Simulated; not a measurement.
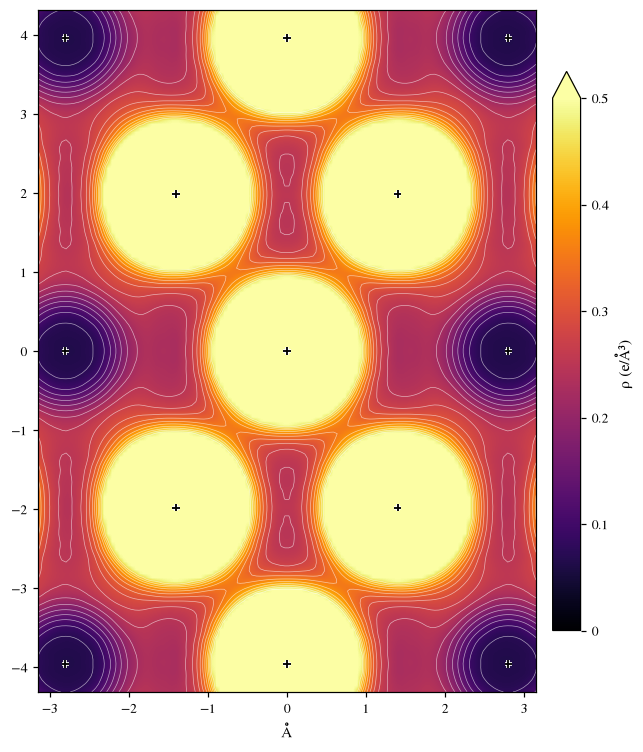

The valence pseudo-density on a plane through atoms (crosses mark nuclei in the plane).

The calculation used an electronic-structure code, DFT PBE, scalar-relativistic, plane waves, PAW.

Candidates:
A. MgF₂, a = 4.75 Å, b = 4.75 Å, c = 3.12 Å, α = 90.00°, β = 90.00°, γ = 90.00°. Space group P4₂/mnm; changed on purpose from its base cell (volume × 1.03, shape and atoms relaxed); computed pressure about −2 GPa in this cell.
B. BN, a = 2.51 Å, b = 2.51 Å, c = 8.34 Å, α = 90.00°, β = 90.00°, γ = 120.00°. Space group P6₃/mmc; a cell that goes back to a database of computed crystals (as listed there, or changed since), not necessarily the ambient phase.
C. AlNi₃, a = 5.60 Å, b = 5.60 Å, c = 5.60 Å, α = 90.00°, β = 90.00°, γ = 90.00°. Space group Fm-3m; a cell that goes back to a database of computed crystals (as listed there, or changed since), not necessarily the ambient phase; computed pressure about 7 GPa in this cell; computed without spin polarisation.

Which system is this?

Candidate C: AlNi₃ on the (110) plane of the conventional cell, which holds Al and Ni. Al–Ni (2.43 Å): ρ at the midpoint is about 0.32 e/Å³. Ni–Ni (2.43 Å): ρ is about 0.35 e/Å³ halfway.

Wall-clock times: PBE cell relaxation (4 atoms), 1.4 s on 4 threads of Arm Neoverse V1; PBE fixed-volume relaxation (6 atoms), 10 s on one thread of Intel Xeon 6975P-C (Granite Rapids); PBE single point (4 atoms), 22 s on one thread of Intel Xeon at 2.5 GHz (Skylake/Cascade Lake). The times give a sense of scale, and aren't a controlled comparison. The hosts were shared, and the program was a development build.
